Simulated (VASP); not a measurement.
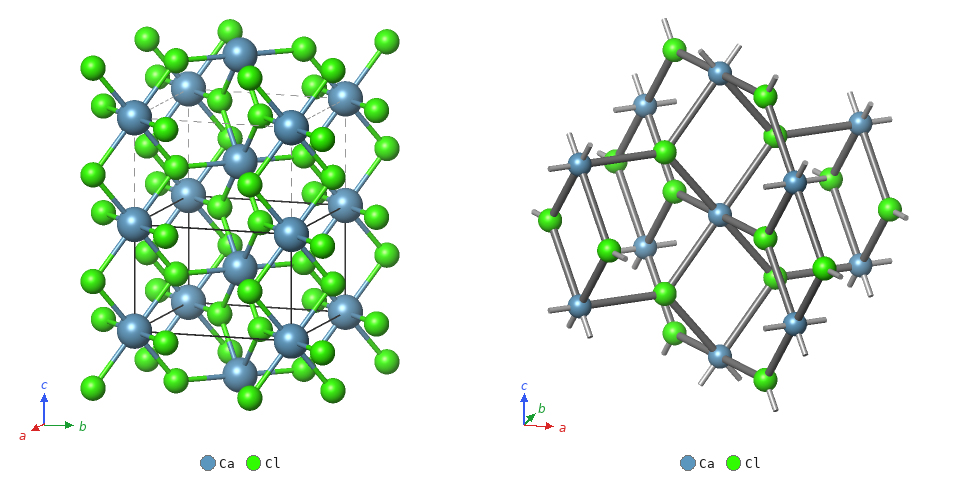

Left: the structure. Right: its underlying net. Nodes are coloured by element. Short stubs are edges that leave the cut-out.

CaCl₂ (space group P4_2/mnm, No. 136): coordinates from a relaxation with VASP Kohn-Sham DFT of a periodic cell, PBE with D4, VASP PAW PBE potentials, recommended (VASP).

Bonds are taken as Ca–Cl below 3.1 Å. Atoms with one bond or none are removed and atoms with two bonds are replaced by edges, until no such atom is left.

The result is a binodal (3,6)-connected, three-periodic net: Cl is a 3-connected node; Ca is a 6-connected node, in the ratio 2:1. It is the rtl net, known from rutile. It is a single net, without interpenetration.

```tsv
node	links	point symbol	coordination sequence
Cl	3	4·6²	3 14 19 62
Ca	6	4²·6¹⁰·8³	6 10 38 34
```

Cost: the PBE+D4 cell relaxation behind this (6 atoms in its input) took 8.1 min of wall time on one MPI rank of Intel Xeon Platinum 8559C (Emerald Rapids). Command: `mpirun -np 1 vasp_std > vasp.out`. The host was shared with other jobs.
